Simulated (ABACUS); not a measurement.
## Band-structure run, with input and output: KBr (part 1 of 2)

The run: band-structure run of KBr (Fm-3m, 2 atoms in the cell). Method and program: Kohn-Sham DFT of a periodic cell, PBE, spin-orbit coupling, PseudoDojo NC FR 0.4 PBE standard, no spin polarisation (ABACUS 3.10.1).

The structure derives from an entry of the Crystallography Open Database. It belongs to a series of runs on one base structure; here: bands on the converged density.

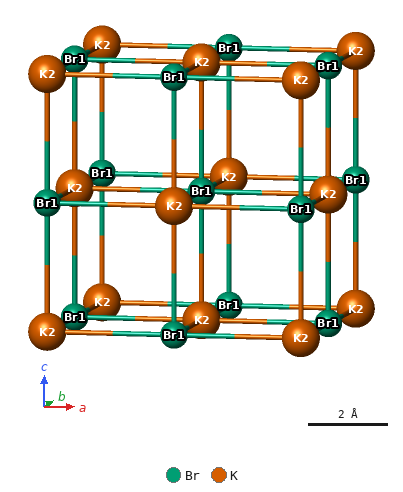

Fig. 1: The input geometry (ball-and-stick view of the cell 4 times as large as that of the calculation, set on its symmetry axes, seen slightly off an axis; atoms are numbered from 1 in the order of the input).

### The input
```
INPUT_PARAMETERS
suffix              KBr
calculation         nscf
basis_type          lcao
pseudo_dir          ./
orbital_dir         ./
symmetry            -1
dft_functional      pbe
ecutwfc             100.0
pseudo_rcut         10
nspin               4
nbands              36
ks_solver           genelpa
smearing_method     fd
smearing_sigma      0.00367493
scf_thr             1e-07
scf_nmax            100
mixing_type         broyden
mixing_beta         0.4
noncolin            0
lspinorb            1
init_chg            file
out_band            1
```

### File STRU
```
ATOMIC_SPECIES
Br 79.9040 Br.upf
K 39.0983 K.upf

NUMERICAL_ORBITAL
Br_confined-atom_7au_2s2p1d.orb
K_confined-atom_10au_3s2p1d.orb

LATTICE_CONSTANT
1.8897261246

LATTICE_VECTORS
4.6669047600 0.0000000000 0.0000000000
2.3334523800 4.0416580792 0.0000000000
2.3334523800 1.3472193597 3.8105117801

ATOMIC_POSITIONS
Direct

Br
0.0
1
0.5000000000 0.5000000000 0.5000000000 1 1 1

K
0.0
1
0.0000000000 0.0000000000 0.0000000000 1 1 1
```

### File KPT
```
K_POINTS
12
Line
0.00000000 0.00000000 0.00000000 10 // G
0.50000000 0.00000000 0.50000000 10 // X
0.50000000 0.25000000 0.75000000 10 // W
0.37500000 0.37500000 0.75000000 10 // K
0.00000000 0.00000000 0.00000000 10 // G
0.50000000 0.50000000 0.50000000 10 // L
0.62500000 0.25000000 0.62500000 10 // U
0.50000000 0.25000000 0.75000000 10 // W
0.50000000 0.50000000 0.50000000 10 // L
0.37500000 0.37500000 0.75000000 1 // K
0.62500000 0.25000000 0.62500000 10 // U
0.50000000 0.00000000 0.50000000 1 // X
```

Hardware: 4 threads of Intel Xeon @ 2.50GHz (Skylake/Cascade Lake), 16 GiB of memory available, shared host.

Command:
```bash
OMP_NUM_THREADS=1 mpirun -np 4 abacus > log
```

### Log
```
ABACUS v3.10.1

               Atomic-orbital Based Ab-initio Computation at UStc

 ------------------------------------------------------------------------------------

 READING GENERAL INFORMATION
                           global_out_dir = OUT.KBr/
                           global_in_card = INPUT
                               pseudo_dir = ./
                              orbital_dir = ./
                                    DSIZE = 4
                                    GSIZE = 1

 READING UNITCELL INFORMATION
                                    ntype = 2
                  lattice constant (Bohr) = 1.88973
              lattice constant (Angstrom) = 1

 READING ATOM TYPE 1
                               atom label = Br
                      L=0, number of zeta = 2
                      L=1, number of zeta = 2
                      L=2, number of zeta = 1
             number of atom for this type = 1
               magnetization of element 1 = [ 0, 0, 0 ]

 READING ATOM TYPE 2
                               atom label = K
                      L=0, number of zeta = 3
                      L=1, number of zeta = 2
                      L=2, number of zeta = 1
             number of atom for this type = 1
               magnetization of element 2 = [ 0, 0, 0 ]

                        TOTAL ATOM NUMBER = 2
DIRECT COORDINATES
    atom                   x                   y                   z     mag                  vx                  vy                  vz
taud_Br1            0.5000000000        0.5000000000        0.5000000000  0.0000        0.0000000000        0.0000000000        0.0000000000
taud_K1            0.0000000000        0.0000000000        0.0000000000  0.0000        0.0000000000        0.0000000000        0.0000000000

                          Volume (Bohr^3) = 485.03
                             Volume (A^3) = 71.8739

 Lattice vectors: (Cartesian coordinate: in unit of a_0)
              +4.6669                  +0                  +0
             +2.33345            +4.04166                  +0
             +2.33345            +1.34722            +3.81051
 Reciprocal vectors: (Cartesian coordinate: in unit of 2 pi/a_0)
            +0.214275           -0.123712          -0.0874773
                   -0           +0.247423          -0.0874773
                   +0                  -0           +0.262432
 The esolver type has been set to : ksdft_lcao

                PAO radial cut off (Bohr) = 10

 Read in pseudopotential file is Br.upf
                     pseudopotential type = NC
          exchange-correlation functional = PBE
                 nonlocal core correction = 1
                        valence electrons = 7
                                     lmax = 2
                           number of zeta = 3
                     number of projectors = 10
                           L of projector = 0
                           L of projector = 0
                           L of projector = 1
                           L of projector = 1
                           L of projector = 1
                           L of projector = 1
                           L of projector = 2
                           L of projector = 2
                           L of projector = 2
                           L of projector = 2
                PAO radial cut off (Bohr) = 10

 Read in pseudopotential file is K.upf
                     pseudopotential type = NC
          exchange-correlation functional = PBE
                 nonlocal core correction = 1
                        valence electrons = 9
                                     lmax = 2
                           number of zeta = 4
                     number of projectors = 10
                           L of projector = 0
                           L of projector = 0
                           L of projector = 1
                           L of projector = 1
                           L of projector = 1
                           L of projector = 1
                           L of projector = 2
                           L of projector = 2
                           L of projector = 2
                           L of projector = 2
     initial pseudo atomic orbital number = 18

 SETUP THE ELECTRONS NUMBER
            electron number of element Br = 7
      total electron number of element Br = 7
             electron number of element K = 9
       total electron number of element K = 9
            AUTOSET number of electrons:  = 16
                           occupied bands = 16
                                   NLOCAL = 54
                                   NBANDS = 36
                                   NBANDS = 36
                                   NLOCAL = 54

%%%%%%%%%%%%%%%%%%%%%%%%%%%%%%%%%%%%%%%%%%%%%%%%%%%%%%%%%%%%%%%%%%%%%%%%%%%%%%%%%%%%%%%%%%%%%%%%%%%%%%%%%%
 Warning: the number of valence electrons in pseudopotential > 1 for K: [Ar] 4s1
 Pseudopotentials with additional electrons can yield (more) accurate outcomes, but may be less efficient.
 If you're confident that your chosen pseudopotential is appropriate, you can safely ignore this warning.
%%%%%%%%%%%%%%%%%%%%%%%%%%%%%%%%%%%%%%%%%%%%%%%%%%%%%%%%%%%%%%%%%%%%%%%%%%%%%%%%%%%%%%%%%%%%%%%%%%%%%%%%%%

 SETUP THE PLANE WAVE BASIS
 energy cutoff for charge/potential (unit:Ry) = 400
            fft grid for charge/potential = [ 60, 60, 60 ]
                        fft grid division = [ 3, 3, 3 ]
        big fft grid for charge/potential = [ 20, 20, 20 ]
                                     nbxx = 2000
                                     nrxx = 54000

 SETUP PLANE WAVES FOR CHARGE/POTENTIAL
                    number of plane waves = 65547
                         number of sticks = 2149

 PARALLEL PW FOR CHARGE/POTENTIAL
     PROC   COLUMNS(POT)             PW
        1            537          16387
        2            537          16387
        3            538          16387
        4            537          16386
 --------------- sum -------------------
        4           2149          65547
                            number of |g| = 525
                                  max |g| = 36.18
                                  min |g| = 0.0688705

----------- Double Check Mixing Parameters Begin ------------
mixing_type: broyden
mixing_beta: 0.4
mixing_gg0: 1
mixing_gg0_min: 0.1
mixing_beta_mag: 1.6
mixing_gg0_mag: 0
mixing_ndim: 8
----------- Double Check Mixing Parameters End ------------

 SETUP K-POINTS
                                    nspin = 4
                                   nkstot = 102
K-POINTS DIRECT COORDINATES
 KPOINTS    DIRECT_X    DIRECT_Y    DIRECT_Z  WEIGHT
       1  0.00000000  0.00000000  0.00000000  1.0000
       2  0.05000000  0.00000000  0.05000000  1.0000
       3  0.10000000  0.00000000  0.10000000  1.0000
       4  0.15000000  0.00000000  0.15000000  1.0000
       5  0.20000000  0.00000000  0.20000000  1.0000
       6  0.25000000  0.00000000  0.25000000  1.0000
       7  0.30000000  0.00000000  0.30000000  1.0000
       8  0.35000000  0.00000000  0.35000000  1.0000
       9  0.40000000  0.00000000  0.40000000  1.0000
      10  0.45000000  0.00000000  0.45000000  1.0000
      11  0.50000000  0.00000000  0.50000000  1.0000
      12  0.50000000  0.02500000  0.52500000  1.0000
      13  0.50000000  0.05000000  0.55000000  1.0000
      14  0.50000000  0.07500000  0.57500000  1.0000
      15  0.50000000  0.10000000  0.60000000  1.0000
      16  0.50000000  0.12500000  0.62500000  1.0000
      17  0.50000000  0.15000000  0.65000000  1.0000
      18  0.50000000  0.17500000  0.67500000  1.0000
      19  0.50000000  0.20000000  0.70000000  1.0000
      20  0.50000000  0.22500000  0.72500000  1.0000
      21  0.50000000  0.25000000  0.75000000  1.0000
      22  0.48750000  0.26250000  0.75000000  1.0000
      23  0.47500000  0.27500000  0.75000000  1.0000
      24  0.46250000  0.28750000  0.75000000  1.0000
      25  0.45000000  0.30000000  0.75000000  1.0000
      26  0.43750000  0.31250000  0.75000000  1.0000
      27  0.42500000  0.32500000  0.75000000  1.0000
      28  0.41250000  0.33750000  0.75000000  1.0000
      29  0.40000000  0.35000000  0.75000000  1.0000
      30  0.38750000  0.36250000  0.75000000  1.0000
[... 72 further k points ...]

           k-point number in this process = 102
       minimum distributed K point number = 102

[... K-POINTS CARTESIAN COORDINATES: 102 rows ...]

[... K-POINTS DIRECT COORDINATES: 102 rows ...]

 SETUP PLANE WAVES FOR WAVE FUNCTIONS
     energy cutoff for wavefunc (unit:Ry) = 100
              fft grid for wave functions = [ 60, 60, 60 ]
                    number of plane waves = 9577
                         number of sticks = 595

 PARALLEL PW FOR WAVE FUNCTIONS
     PROC   COLUMNS(POT)             PW
        1            148           2394
        2            148           2394
        3            150           2395
        4            149           2394
 --------------- sum -------------------
        4            595           9577

 SET NONLOCAL PSEUDOPOTENTIAL PROJECTORS
 SET NONLOCAL PSEUDOPOTENTIAL PROJECTORS
 max number of nonlocal projetors among all species is 10

 -------------------------------------------
 NONSELF-CONSISTENT
 -------------------------------------------

 SETUP SEARCHING RADIUS FOR PROGRAM TO SEARCH ADJACENT ATOMS
                  longest orb rcut (Bohr) = 10
   longest nonlocal projector rcut (Bohr) = 1.94
                     search radius (Bohr) = 23.9
              searching radius is (Bohr)) = 23.9
         searching radius unit is (Bohr)) = 1.89
                         PeriodicBoundary = 1
                        Radius(unit:lat0) = 12.6
                                   glayer = [ 5, 5, 5 ]
                             glayer_minus = [ 4, 4, 4 ]

Find the coordinate range of the input atom(unit:lat0).
                                  min_tau = [ -37.3, -21.6, -15.2 ]
                                  max_tau = [ 42, 24.2, 17.1 ]
                                BoxNumber = [ 9, 9, 9 ]

 SETUP EXTENDED REAL SPACE GRID FOR GRID INTEGRATION
                          real space grid = [ 60, 60, 60 ]
                 big cell numbers in grid = [ 20, 20, 20 ]
             meshcell numbers in big cell = [ 3, 3, 3 ]
                        extended fft grid = [ 28, 28, 28 ]
                dimension of extened grid = [ 77, 77, 77 ]
                            UnitCellTotal = 125
              Atom number in sub-FFT-grid = 2
    Local orbitals number in sub-FFT-grid = 54
                                ParaV.nnr = 52136
                                 init_chg = file
 try to read charge from file
 Read in the charge density: OUT.KBr//KBr-CHARGE-DENSITY.restart

 LCAO ALGORITHM --------------- ION=   1  ELEC=   1--------------------------------
[... levels at 102 k points of this process ...]

total magnetism (Bohr mag/cell)	4.66615e-14	-1.88047e-13	1.34811e-13
       absolute magnetism (Bohr mag/cell) = 6.34585e-13

 Density error is 0.00000000000
```
